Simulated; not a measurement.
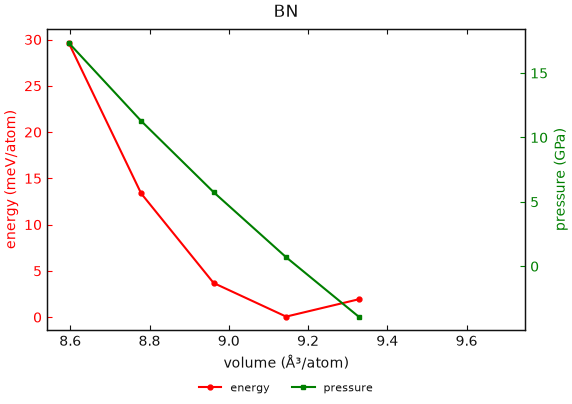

The picture above shows the energy and pressure against volume for BN, space group R3m (No. 160).

Starting cell:
```cif
data_structure
_symmetry_space_group_name_H-M 'P 1'
_symmetry_Int_Tables_number 1
_cell_length_a 3.6693
_cell_length_b 3.6693
_cell_length_c 3.6693
_cell_angle_alpha 39.872
_cell_angle_beta 39.872
_cell_angle_gamma 39.872
_cell_volume 18.29
loop_
_atom_site_label
_atom_site_type_symbol
_atom_site_fract_x
_atom_site_fract_y
_atom_site_fract_z
_atom_site_occupancy
N1 N 0.66724 0.66724 0.66724 1
B1 B 0.00033 0.00033 0.00033 1
```

Method: all-electron LAPW DFT, no spin polarisation; energies at scaled volumes of the given cell, shape and fractions fixed, counted from the fit's minimum, third-order Birch-Murnaghan fit. Level: PBEsol.

```csv
setting,value
k mesh,12×12×12
occupations,Fermi–Dirac
smearing width,0.05 eV
potentials,"all electron LAPW, scalar relativistic"
program settings,basis error eV/atom 0.0005
```

The points at volume 9.5104 Å³/atom and 9.6933 Å³/atom are left out of the plot. What values does the calculation give there?

| volume (Å³/atom) | energy (meV/atom) | pressure (GPa) |
| --- | --- | --- |
| 9.5104 | 8.83 | −8.11 |
| 9.6933 | 20.32 | −11.96 |

Note: the atomic fractions, and in a volume scan the shape, are frozen while scaling, which makes layered, chain and framework solids too stiff.

The PBEsol equation of state behind this (2 atoms in its input) needed 3.6 min (wall time) on one thread of Intel Xeon Platinum 8375C (Ice Lake). The host was shared, so the time is rough. The program was a development build.
